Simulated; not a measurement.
## Single-point calculation, with input and output: Al5Cu6 (part 2 of 2)

Continued. System: Al5Cu6 (slab, 11 atoms in the cell). Method: DFT PBE, scalar-relativistic, plane waves, PAW, no spin polarisation; cutoff 420 eV, 9×6×1 k-mesh, Gaussian smearing of 0.1 eV. The structure derives from an entry of the Crystallography Open Database. It belongs to a series of runs on one base structure; here: (0 0 1) slab cut from the bulk.

Geometry of the input (Å; fractional positions):
```
4.1033  0.0000  0.0000
-2.0516  6.0480  0.0000
0.0000  0.0000  20.6827
Cu 0.3263  0.6526  0.3626
Al 0.5307  0.0614  0.4037
Al 0.7823  0.5646  0.4281
Cu 0.1580  0.3161  0.4383
Cu 0.3629  0.7257  0.4852
Al 0.9895  0.9789  0.5000
Cu 0.6161  0.2321  0.5148
Cu 0.8209  0.6417  0.5617
Al 0.1966  0.3933  0.5719
Al 0.4482  0.8964  0.5963
Cu 0.6526  0.3052  0.6374
```

Output, continued
```
  k-point 0: bands = ["-112.8033", "-112.8031", "-112.6124", "-112.6124", "-111.8117", "-111.8117", "-70.1984", "-70.1983", "-70.1770", "-70.1749", "-70.1316", "-70.1310", "-70.0318", "-70.0315", "-70.0089", "-70.0087", "-69.8849", "-69.8849", "-69.2330", "-69.2330", "-69.1918", "-69.1918", "-69.1691", "-69.1691", "-9.3633", "-6.9272", "-5.7624", "-5.5294", "-4.4175", "-4.4000", "-4.0540", "-3.9115", "-3.8356", "-3.6484", "-3.6356", "-3.5121", "-3.3340", "-3.2575", "-3.1876", "-3.0933", "-2.9230", "-2.8255", "-2.6753", "-2.6385", "-2.5835", "-2.5558", "-2.5426", "-2.5305", "-2.4572", "-2.4238", "-2.1592", "-2.0916", "-1.9672", "-1.9086", "-1.8891", "-1.8886", "-1.8492", "-1.8160", "-1.5532", "-1.0903", "-0.8028", "0.1038", "0.5930", "0.6512", "1.0870", "1.3038", "2.2508", "2.4165", "2.9326", "3.0564", "3.2250", "3.3175", "4.3714", "4.5291", "4.7793", "4.8770", "5.0337", "5.8517"]
  k-point 1: bands = ["-112.8032", "-112.8031", "-112.6124", "-112.6124", "-111.8117", "-111.8117", "-70.1985", "-70.1982", "-70.1769", "-70.1750", "-70.1315", "-70.1310", "-70.0318", "-70.0315", "-70.0089", "-70.0087", "-69.8849", "-69.8849", "-69.2330", "-69.2330", "-69.1918", "-69.1918", "-69.1691", "-69.1691", "-9.2501", "-6.8313", "-6.6659", "-4.9268", "-4.6121", "-4.2693", "-4.0495", "-3.9077", "-3.8503", "-3.6434", "-3.5841", "-3.4750", "-3.3118", "-3.3103", "-3.1677", "-3.0093", "-2.9040", "-2.8199", "-2.6846", "-2.6497", "-2.6004", "-2.5507", "-2.5428", "-2.5395", "-2.4752", "-2.3572", "-2.1839", "-2.0264", "-1.9592", "-1.9519", "-1.9263", "-1.8892", "-1.8496", "-1.8120", "-1.4127", "-1.2897", "-0.0642", "-0.0567", "0.0408", "0.2282", "1.4773", "2.0880", "2.1825", "2.4993", "2.5851", "3.1322", "3.3743", "3.8544", "4.2225", "4.5155", "4.7288", "4.9941", "5.2200", "5.5230"]
  k-point 2: bands = ["-112.8032", "-112.8031", "-112.6124", "-112.6124", "-111.8117", "-111.8117", "-70.1985", "-70.1982", "-70.1767", "-70.1752", "-70.1315", "-70.1311", "-70.0318", "-70.0315", "-70.0089", "-70.0087", "-69.8849", "-69.8849", "-69.2330", "-69.2330", "-69.1918", "-69.1918", "-69.1691", "-69.1691", "-8.9141", "-7.5859", "-6.5566", "-5.4298", "-4.3809", "-4.0737", "-3.9911", "-3.9684", "-3.7540", "-3.6220", "-3.5350", "-3.4483", "-3.3882", "-3.2764", "-3.0382", "-2.9422", "-2.8534", "-2.8131", "-2.6909", "-2.6419", "-2.6254", "-2.5875", "-2.5612", "-2.4994", "-2.4088", "-2.2860", "-2.2292", "-2.0686", "-1.9788", "-1.9452", "-1.8905", "-1.8892", "-1.8502", "-1.8036", "-1.4482", "-0.8092", "-0.5845", "-0.5013", "0.3999", "1.1633", "1.5556", "2.0526", "2.1841", "2.5695", "2.8162", "3.3399", "3.6540", "3.9724", "4.3888", "4.5818", "4.6826", "4.9064", "5.1057", "5.1388"]
  k-point 27: bands = ["-112.8032", "-112.8031", "-112.6124", "-112.6124", "-111.8117", "-111.8117", "-70.1983", "-70.1982", "-70.1768", "-70.1751", "-70.1320", "-70.1315", "-70.0316", "-70.0315", "-70.0087", "-70.0087", "-69.8848", "-69.8848", "-69.2331", "-69.2331", "-69.1918", "-69.1918", "-69.1691", "-69.1691", "-7.6333", "-6.1127", "-5.7577", "-5.3685", "-5.0676", "-4.7341", "-4.2494", "-3.9281", "-3.7096", "-3.6415", "-3.5252", "-3.4338", "-3.3898", "-3.3231", "-3.0281", "-2.9771", "-2.9322", "-2.9172", "-2.7404", "-2.7112", "-2.5576", "-2.5439", "-2.4775", "-2.4686", "-2.4020", "-2.2691", "-2.1688", "-2.0769", "-2.0653", "-1.9874", "-1.9390", "-1.9151", "-1.8833", "-1.8384", "-1.8181", "-1.7870", "-1.2769", "-1.0624", "-0.6032", "-0.1920", "0.3619", "0.4370", "0.7556", "1.4018", "2.5726", "3.0235", "3.3026", "3.8931", "4.1743", "4.3562", "4.8269", "5.0717", "5.5606", "5.9909"]
```

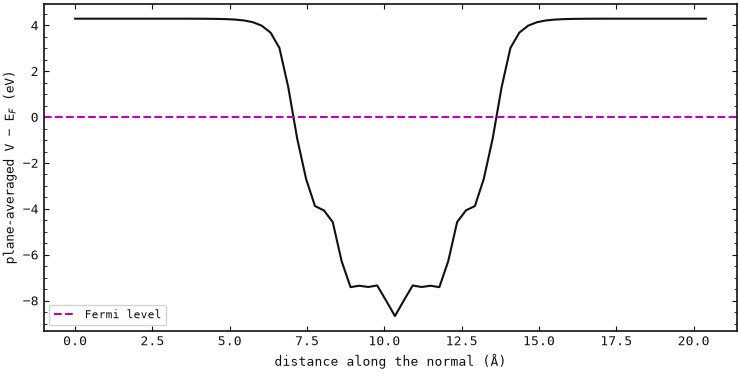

Plane average of the electrostatic potential energy of an electron across the cell, from the Fermi level. The vacuum level lies 4.29 eV above the Fermi level.

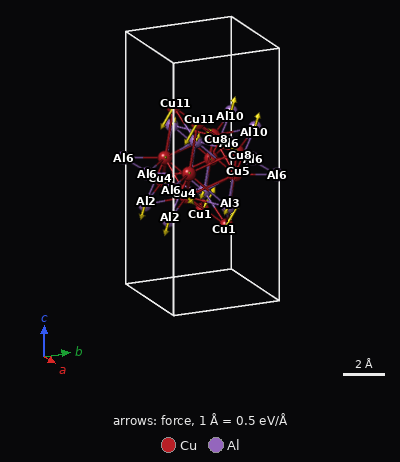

Forces on the atoms as yellow arrows (ball-and-stick view of the 2 × 1 repeat of the cell, with the vacuum cut short, seen slightly off an axis; atoms are numbered from 1 in the order of the input). The largest act on Cu1, Cu11 (0.66 eV/Å); Al2, Al10 (0.41 eV/Å); Cu4, Cu8 (0.29 eV/Å); Al3, Al9 (0.24 eV/Å). The geometry is not a stationary point of this energy.

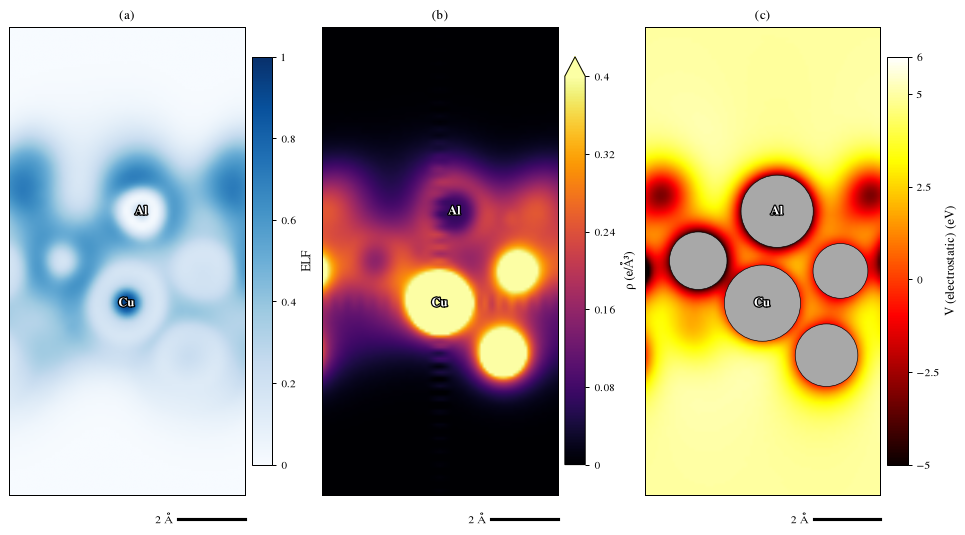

(a) ELF; (b) valence pseudo-density; (c) electrostatic potential (local pseudopotential plus Hartree) felt by an electron on the (100) plane of the calculation cell, a cut from vacuum to vacuum. Grey discs, where drawn, cover atomic cores. The plane passes through Cu and Al nuclei. The density dies away to nearly zero in the vacuum. The strong features right at Cu lie inside the PAW spheres (semicore, d or f shells) and say nothing about bonding. In a PAW calculation such maps are meaningful between the atoms, not at the nuclei.

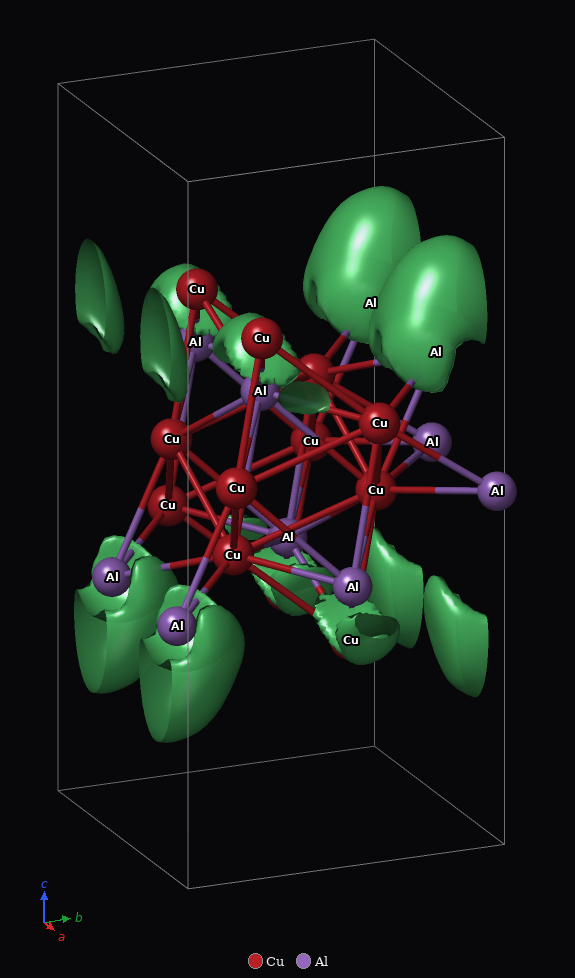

Isosurface of the ELF at 0.65 (green), seen slightly off an axis. Only the valence region is drawn (cores and ρ < 0.01 e/Å³ removed). Sticks mark near contacts. Counts are for one cell; the picture repeats the cell along the surface. Profiles from the grid: Al–Cu (2.41 Å): the ELF peaks at about 0.60 between the atoms. Cu–Cu (2.57 Å): the ELF is about 0.25 at the midpoint (no localised pair between them).

Key numbers

```json
{"quantity": "outcome", "value": "converged"}
{"quantity": "electrons treated", "value": "129"}
{"quantity": "free energy", "value": "−42435.7320 eV"}
{"quantity": "work function, top face", "value": "4.29 eV"}
{"quantity": "work function, bottom face", "value": "4.29 eV"}
{"quantity": "Fermi energy", "value": "0.653 eV"}
{"quantity": "gap on the k-point mesh", "value": "none (metallic)"}
{"quantity": "work function (upper face)", "value": "4.29 eV"}
{"quantity": "largest force (length of the vector)", "value": "0.657 eV/Å"}
{"quantity": "wall time", "value": "2.6 min"}
{"quantity": "peak memory", "value": "1.1 GiB"}
```

Notes

Warnings of the run: the k-point mesh lowers the symmetry that the run can use; the exchange-correlation potential is rough where the density is thin.

Hardware used: one thread of AMD EPYC 7R43 (Zen 3). The host was shared with other jobs. The program was a development build.
